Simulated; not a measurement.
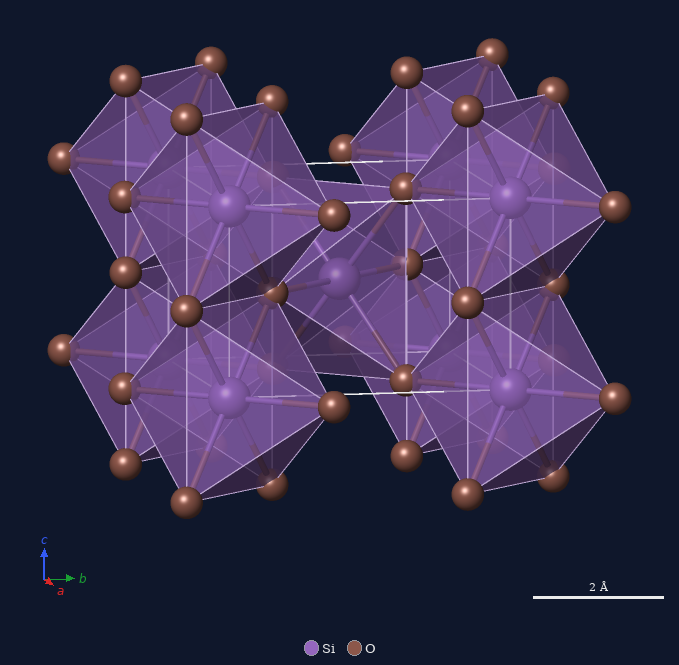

Fig. 1: The input geometry (polyhedral view of the cell of the calculation, seen slightly off an axis; polyhedra are completed across the faces of the cell). An atom can appear more than once, as a periodic image.

# Run report: SiO2, single-point calculation

- system: SiO2 (P4₂/mnm, 6 atoms in the cell)
- method: DFT r2SCAN, scalar-relativistic, plane waves, PAW, no spin polarisation

The structure was made by swapping elements on the sites of another compound; it need not be a known phase. It belongs to a series of runs on one base structure; here: Sn -> Si on all its sites. Figures and captions count atoms from 1; the log counts them from 0 in places.

What the program printed:
```
Engine: dft, x86_64-unknown-linux-gnu
Pseudopotentials: kind: paw
Pseudopotential: Si, paw, valence charge 4, recommended cutoff 500 eV (meta_gga), Si.paw
Pseudopotential: O, paw, valence charge 6, recommended cutoff 500 eV (meta_gga), O.paw
Functional definition: r2SCAN
  parameter k0 = 0.174
  parameter k1 = 0.065
  parameter a1 = 4.9479
  exchange = r2scan_x(k0 = k0, k1 = k1, a1 = a1)
  correlation = r2scan_c
Crystal: 6 atoms, lattice volume = 59.215 Å³
Basis set: ecut = 500 eV, 1511 PW (Γ), exchange–correlation on 144×144×96 points (64 copies of the dense FFT grid, shifted against one another)
Bands: 22, of which v1, the nominal top of the filled ones, is band 16 counted from 1 (15 counted from 0)
Symmetry: 16 space group operations
Space group: P42/mnm (ITA 136), of the structure as read, at distance tolerance 3.9e-5 Å
k-points: 24 of 96
Non-local potential: Si, projectors of the file, l = 0: 2, l = 1: 2, l = 2: 2
Non-local potential: O, projectors of the file, l = 0: 2, l = 1: 2, l = 2: 1
PAW form: soft (Blöchl's): semilocal exchange-correlation on the pseudo side does not see the compensation charge
PAW frozen core: Si, regenerated for the run's functional (the file was generated under x = pbe(κ = 0.804, μ = 0.2195149727645171), c = pbe(β = 0.06672455060314922))
PAW frozen core: O, regenerated for the run's functional (the file was generated under x = pbe(κ = 0.804, μ = 0.2195149727645171), c = pbe(β = 0.06672455060314922))
PAW one-centre angular grid: Si, 302 points (default); XC on 160 Gauss nodes
PAW one-centre angular grid: O, 302 points (default); XC on 160 Gauss nodes
Initial density: superposition of atomic densities (neutral atoms: chi_scale 0, normalization atom), corrected by the library's trained network
Initial wavefunctions: pseudopotential atomic-orbital guess
Functional: x = r2scan, c = r2scan; τ floored in thin density (d = 2e-4 eV/Å³)
SCF iter   1: F=—  HF=-3556.612195 eV  |F-HF|=—  |Δ(HF+E_count)|=         —  Δρ=1.04e-2  dr2=7.29e-2  dr2_τ=2.60e-1  ethr=1.77e-3  ⟨swp⟩=5.9  Hψ=2790  notcnv=0  defer=1
preconditioner: auto → none  [insulator: Δε(μ)=2.463 eV  Ē_g=16.563 eV  σ=0.100 eV  W_gap=1.00  n_scr=10 (ndim 8)  ℏωp=27.3 eV  f_vac=0.000  D(μ)=0.00/eV (n_scr^D=0)  ε∞_Penn≈3.7]
SCF iter   2: F=—  HF=-3556.772654 eV  |F-HF|=—  |Δ(HF+E_count)|=   1.60e-1  Δρ=6.37e-3  dr2=9.15e-3  dr2_τ=2.13e-3  ethr=2.28e-4  ⟨swp⟩=2.0  Hψ=1206  notcnv=0  defer=42
SCF iter   3: F=—  HF=-3556.772753 eV  |F-HF|=—  |Δ(HF+E_count)|=   9.94e-5  Δρ=2.03e-3  dr2=1.69e-3  dr2_τ=1.67e-4  ethr=2.86e-5  ⟨swp⟩=2.5  Hψ=857  notcnv=0  defer=18
automatic band count: iteration 3 solves 21 bands in place of 22: the levels show a gap, and the empty bands left out lie too high to hold charge; the band table lists the bands solved (type scf.n_extra_bands for more)
SCF iter   4: F=—  HF=-3556.772740 eV  |F-HF|=—  |Δ(HF+E_count)|=   1.29e-5  Δρ=4.04e-4  dr2=7.48e-5  dr2_τ=5.23e-6  ethr=5.29e-6  ⟨swp⟩=2.1  Hψ=738  notcnv=0  defer=18
SCF iter   5: F=—  HF=-3556.772721 eV  |F-HF|=—  |Δ(HF+E_count)|=   1.96e-5  Δρ=1.08e-4  dr2=5.73e-6  dr2_τ=3.36e-7  ethr=2.34e-7  ⟨swp⟩=2.0  Hψ=778  notcnv=0  defer=18
SCF iter   6: F=—  HF=-3556.772722 eV  |F-HF|=—  |Δ(HF+E_count)|=   1.43e-6  Δρ=3.30e-5  dr2=5.79e-7  dr2_τ=1.21e-8  ethr=1.79e-8  ⟨swp⟩=2.9  Hψ=916  notcnv=0  defer=18
SCF iter   7: F=-3556.772722 eV  HF=-3556.772722 eV  |F-HF|=8.86e-10  |Δ(HF+E_count)|=   6.34e-8  Δρ=3.41e-6  dr2=5.46e-9  dr2_τ=1.95e-10  ethr=3.13e-10  ⟨swp⟩=9.2  Hψ=2611  notcnv=0
SCF 1 converged in 7 iterations: F = -3556.772722 eV  dr2 = 5.46e-9
  greatest PAW one-centre occupation: 0.862 electrons in one spin orbital (limit 2), on the O atom at site 5 (counted from 0), in its partial waves of l = 0
SCF converged after 7 iterations
Free energy (F): -3556.772722 eV
Harris-Foulkes:  -3556.772722 eV  (|F-HF|=8.86e-10)
Internal energy: -3556.772722 eV  (E = F + TS)
E sigma→0 (E₀):  -3556.772722 eV
Fermi energy:    7.940695 eV
--- Per-component energies (eV) ---
  E_band       = -33.362028
  E_kinetic    = 783.780784
  E_local      = -1367.528864  (includes V_loc(G=0)·N_el)
  E_nonlocal   = 225.750361
  E_hartree    = 482.385328
  E_xc         = -393.844910
  E_vxc        = -520.572770  (∫ρ·V_xc dr)
  E_paw        = -1677.385087  (= ΣΔE_a)
  E_vpaw       = -151.636384  (= ΣTr[D̂ρ^β])
  E_aug_tail   = 0.004136  (compensation charges beyond the density's cutoff)
  E_vtau       = 32.072511  (kinetic-family band-sum trace: ∫τ·v_τ [+ j·A + Jᵃ·Aᵃ] dr)
  E_ewald      = -1609.653841
  E_core_change = -0.280630  (= ΣΔE_core)
  E_smearing   = -0.000000  (= −TS)
  E_closure    = -0.000000  (closes the sum)
  Σ components = -3556.772722   (vs F -3556.772722, Δ=0.00e0)
--- Forces (eV/Å), atoms counted from 1 ---
  atom   1  Si     0.00000000    -0.00000000     0.00000000
  atom   2  Si    -0.00000000    -0.00000000    -0.00000000
  atom   3  O     -0.37211919     0.37211919    -0.00000000
  atom   4  O      0.37211919    -0.37211919     0.00000000
  atom   5  O      0.37211919     0.37211919     0.00000000
  atom   6  O     -0.37211919    -0.37211919    -0.00000000
  max |Σ_I F_I| component: 1.11e-16 eV/Å
--- Stress (GPa, compression-positive) ---
      -41.270833       0.000000       0.000000
        0.000000     -41.270833       0.000000
        0.000000       0.000000     -65.798417
  P = ⅓ Tr σ = -49.4467 GPa (-494.467 kbar)
--- Band table (eV; the first three rows and the last of 24) ---
  k-point 0: bands = ["-14.4800", "-11.9343", "-11.9343", "-11.6899", "-2.8934", "1.6925", "1.6925", "1.8201", "2.2213", "2.7338", "4.0692", "4.0692", "4.3812", "6.0520", "6.0520", "6.7290", "9.1524", "12.4650", "13.6575", "13.6575", "16.5530"]
  k-point 1: bands = ["-14.2290", "-11.8396", "-11.8396", "-11.7350", "-2.7972", "1.3554", "1.9202", "1.9202", "2.0946", "2.5140", "3.2343", "3.2343", "3.3087", "5.8507", "5.8507", "6.4593", "10.5733", "13.5782", "14.9038", "14.9038", "16.0050"]
  k-point 2: bands = ["-13.5499", "-12.0118", "-11.6399", "-11.6399", "-2.4827", "0.1016", "1.0063", "1.9060", "1.9060", "2.3664", "2.5078", "2.5078", "3.3349", "5.2673", "5.2673", "5.6586", "12.4318", "14.6083", "16.4102", "17.2160", "17.2160"]
  k-point 23: bands = ["-12.4807", "-12.4807", "-11.6762", "-11.6762", "-2.5807", "-2.5807", "0.2951", "0.2951", "3.0536", "3.0536", "3.0568", "3.0568", "5.4835", "5.4835", "5.6252", "5.6252", "12.1649", "12.1649", "17.0510", "17.0510", "18.0055"]
```

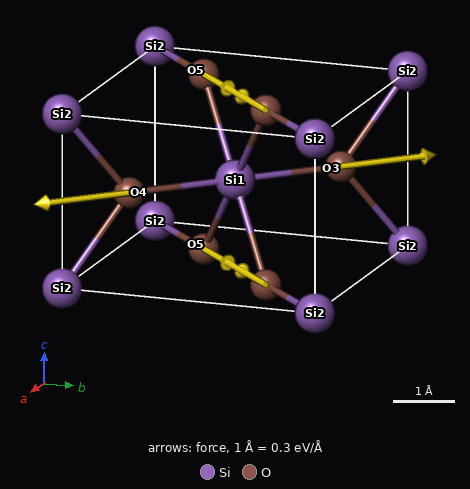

Fig. 2: Forces on the atoms as yellow arrows (ball-and-stick view of the cell of the calculation, seen slightly off an axis; atoms are numbered from 1 in the order of the input). The largest act on all 4 O atoms (0.53 eV/Å). The geometry is not a stationary point of this energy.

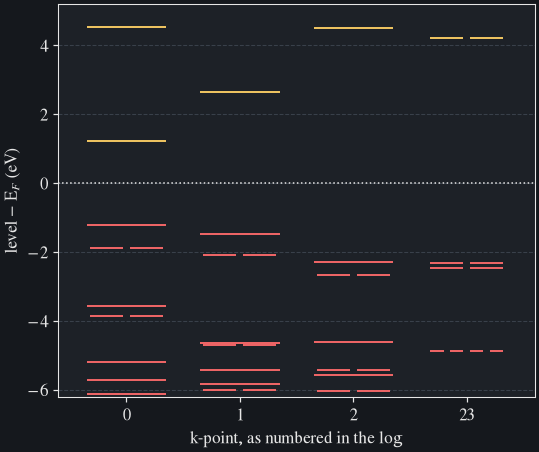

Fig. 3: Kohn–Sham levels near the Fermi level (dotted) at the few k-points that the log prints; levels within 0.02 eV of each other stand side by side. Among these points the highest filled and lowest empty levels are 2.42 eV apart, which is the gap on the mesh.

This output came from the following input.

Input:
```yaml
crystal:
  lattice:
    - [4.448512594, 0.0, 0.0]
    - [0.0, 4.448512594, 0.0]
    - [0.0, 0.0, 2.9922861117]
  atoms:
    - { symbol: Si, position: [0.5, 0.5, 0.5] }
    - { symbol: Si, position: [0.0, 0.0, 0.0] }
    - { symbol: O, position: [0.1940616415, 0.8059383585, 0.5] }
    - { symbol: O, position: [0.8059383585, 0.1940616415, 0.5] }
    - { symbol: O, position: [0.3059383585, 0.3059383585, 0.0] }
    - { symbol: O, position: [0.6940616415, 0.6940616415, 0.0] }
basis:
  ecutwfc: 500
kpoints:
  mp_grid: { grid: [4, 4, 6] }
hamiltonian:
  xc: r2scan
scf:
  occupations: { method: gaussian, width: 0.1 }
output:
  forces: true
  stress: true
  eigenvalues: true
```

Run as:
```bash
dft run input.yaml --threads 2 --pin off --max-ram 5120MiB --backend cpu --events-out ev --progress --plain --runs-dir out
```

Key numbers:

```json
{"quantity": "outcome", "value": "converged"}
{"quantity": "space group (tolerance 0.01 Å)", "value": "P4₂/mnm (136)"}
{"quantity": "electrons treated", "value": "32"}
{"quantity": "free energy", "value": "−3556.7727 eV"}
{"quantity": "Fermi energy", "value": "7.941 eV"}
{"quantity": "gap on the k-point mesh", "value": "2.42 eV"}
{"quantity": "pressure", "value": "−49.45 GPa"}
{"quantity": "largest force (length of the vector)", "value": "0.526 eV/Å"}
{"quantity": "hardware", "value": "2 threads of Intel Xeon (Sapphire Rapids), 32 GiB of memory available, shared host"}
{"quantity": "wall time", "value": "1.8 s (CPU time 3.3 s)"}
{"quantity": "peak memory", "value": "0.51 GiB"}
```

Notes:

The cell is under a tension of 49 GPa at this level, so it is not at its volume of zero pressure.
